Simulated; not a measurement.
System: ZrZnN₂, space group P3m1 (No. 156).

The given structure:
```xyz
4
Lattice="3.2813 0.0000 0.0000 -1.6406 2.8417 0.0000 0.0000 0.0000 5.2823" Properties=species:S:1:pos:R:3 pbc="T T T"
Zr    3.2813    0.0000    0.0113
Zn    1.6406    0.9472    2.3772
N     0.0000    1.8944    1.3760
N     1.6406    0.9472    4.3173
```

Computed with an electronic-structure code: homogeneous strain of a crystal along one Voigt pattern with engineering shear, fractional coordinates fixed, by plane-wave density functional theory with PAW datasets, free energies less that of the undisturbed cell, pressure positive in compression; scalar-relativistic. Level: PBE, no spin polarisation.

| setting | value |
| --- | --- |
| wave cutoff | 420 eV |
| k mesh | 9×9×6 |
| occupations | Gaussian |
| smearing width | 0.05 eV |
| k shift | (0, 0, 0) (mesh steps) |
| start | as given |
| strain pattern | (1, 1, 0, 0, 0, 0) (xx yy zz yz xz xy with engineering shear) |

Predict the energy change, tensile stress summed over the strain pattern, pressure and gap on the k mesh against strain. The strain takes the values −0.1500, −0.1125, −0.0750, 0.0000, 0.0375, 0.0750, 0.1125, 0.1500.

The energy rises on both sides of the starting structure, which is therefore the lowest of these points. The energy change is 1382 meV/atom at strain −0.1500 and 565 meV/atom at 0.1500; the lowest computed point is at strain 0.0000 (0 meV/atom), in a single well. The tensile stress summed over the strain pattern rises from −329 GPa at strain −0.1500 to 73 GPa at 0.1500, and changes sign near 0.005. The pressure falls from 136 GPa at strain −0.1500 to −28 GPa at 0.1500, and changes sign near 0.007. The gap on the k mesh stays open and runs from 1.261 eV at strain −0.1500 to 0.879 eV at 0.1500, with its largest value, 2.128 eV, at 0.0000.

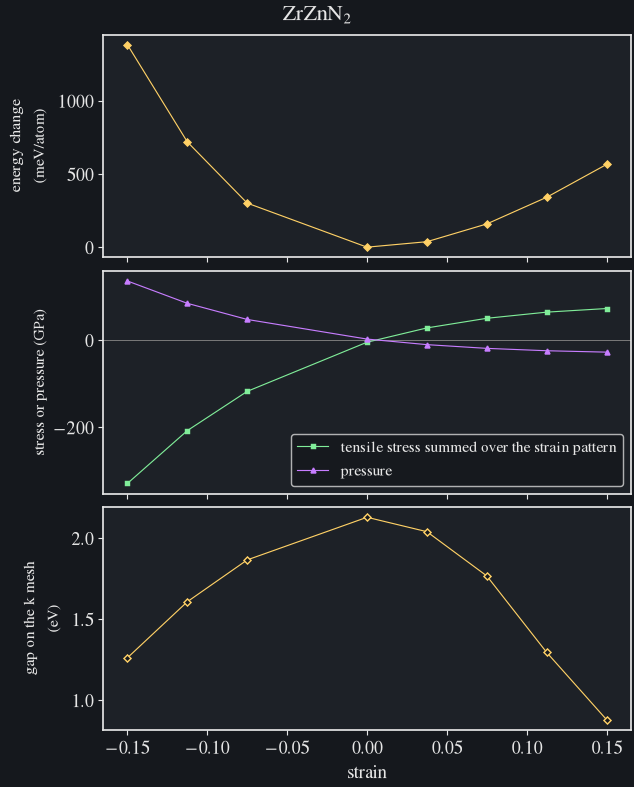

Keep in mind: odd k mesh can miss points on the zone edge; reference crystal is not relaxed.

Cost: 8 of the runs behind this (PBE single point; inputs of 4 atoms) took 6.3 to 12 s of wall time each (median 7.8 s), on one thread (processor not recorded). Launch command: `dft run input.yaml --threads 1 --pin off --max-ram 1228MiB --backend cpu --events-out ev --progress --plain --runs-dir out`. The program was a development build.
